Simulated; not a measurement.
The structure in question:

```cif
data_structure
_symmetry_space_group_name_H-M 'C m'
_symmetry_Int_Tables_number 8
_cell_length_a 7.1931
_cell_length_b 4.1529
_cell_length_c 20.4592
_cell_angle_alpha 90.000
_cell_angle_beta 93.360
_cell_angle_gamma 90.000
_cell_volume 610.12
loop_
_atom_site_label
_atom_site_type_symbol
_atom_site_symmetry_multiplicity
_atom_site_Wyckoff_symbol
_atom_site_fract_x
_atom_site_fract_y
_atom_site_fract_z
_atom_site_occupancy
In1 In 2 a 0.56631 0.50000 0.39780 1
In2 In 2 a 0.78855 0.00000 0.73113 1
In3 In 2 a 0.84408 0.50000 0.06447 1
Ga1 Ga 2 a 0.64977 0.50000 0.89844 1
Ga2 Ga 2 a 0.70530 0.00000 0.23177 1
Ga3 Ga 2 a 0.92754 0.50000 0.56511 1
As1 As 2 a 0.62981 0.50000 0.77872 1
As2 As 2 a 0.68535 0.00000 0.11205 1
As3 As 2 a 0.90758 0.50000 0.44538 1
As4 As 2 a 0.54482 0.50000 0.26884 1
As5 As 2 a 0.76705 0.00000 0.60218 1
As6 As 2 a 0.98928 0.50000 0.93551 1
```

Describe what this structure looks like.

The formula is InGaAs2. It is base-centred monoclinic, space group Cm (No. 8). It has 24 atoms to the cell (6 In, 6 Ga, 12 As). The polyhedra are GaAs4 tetrahedra and InAs4 tetrahedra; they share corners. Each In atom has four As in a distorted tetrahedral arrangement at 2.59 to 2.89 Å around it. Each Ga atom is coordinated by four As in a tetrahedral arrangement at 2.45 to 2.51 Å. Coordination numbers (contacts within bonding distance): As 4. The bonds build a three-dimensional framework.

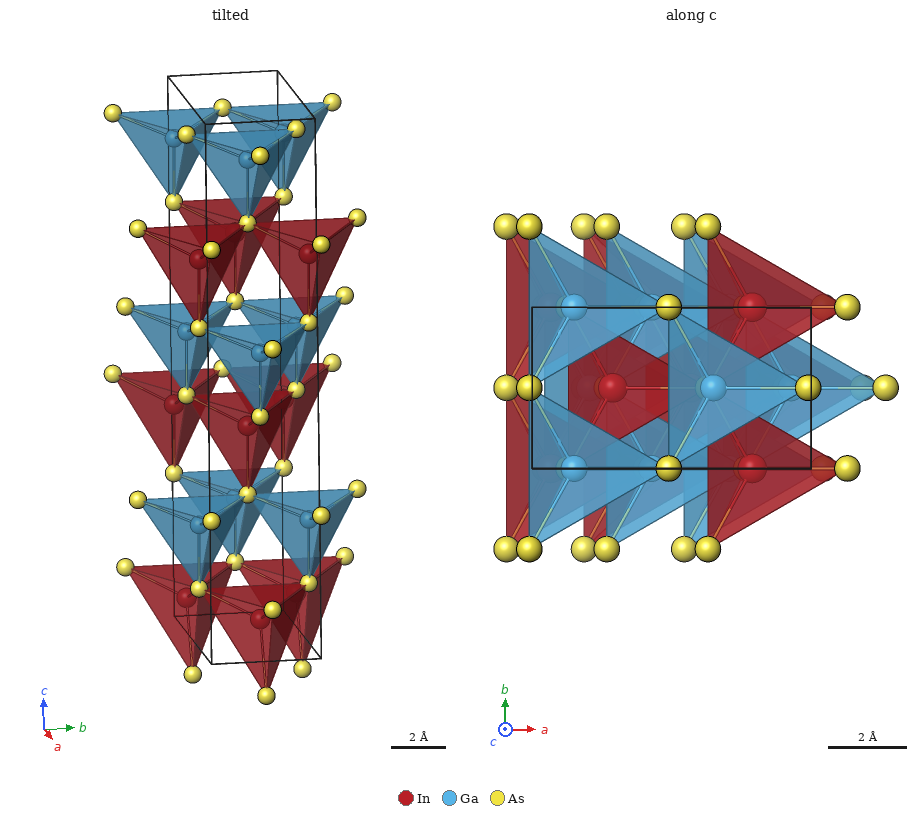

An orthographic polyhedral view of the structure, slightly off an axis and along the c axis. The frame is the conventional unit cell; atoms at its boundary are shown with their periodic copies. Some atoms of the next cells are drawn as well. Colours: indium red, gallium blue, arsenic yellow.

Provenance: a structure listed in the Materials Project. The cell was then strained or its atoms displaced on purpose. It was run through an electronic-structure code as a DFT input.

At this level of theory the run's own cell isn't at rest (force components up to 0.7 eV/Å), so its distances can differ from those at equilibrium, the more so the softer the solid.

Timing: the PBEsol single point behind this (12 atoms in its input) needed 73 s on 2 threads of AMD EPYC 9R45 (Zen 5), with a peak memory of 2.8 GiB. The command was `dft run input.yaml --threads 2 --pin off --max-ram 5120MiB --backend cpu --events-out ev --progress --plain --runs-dir out`. The host was shared, so the time is rough. The program was a development build.
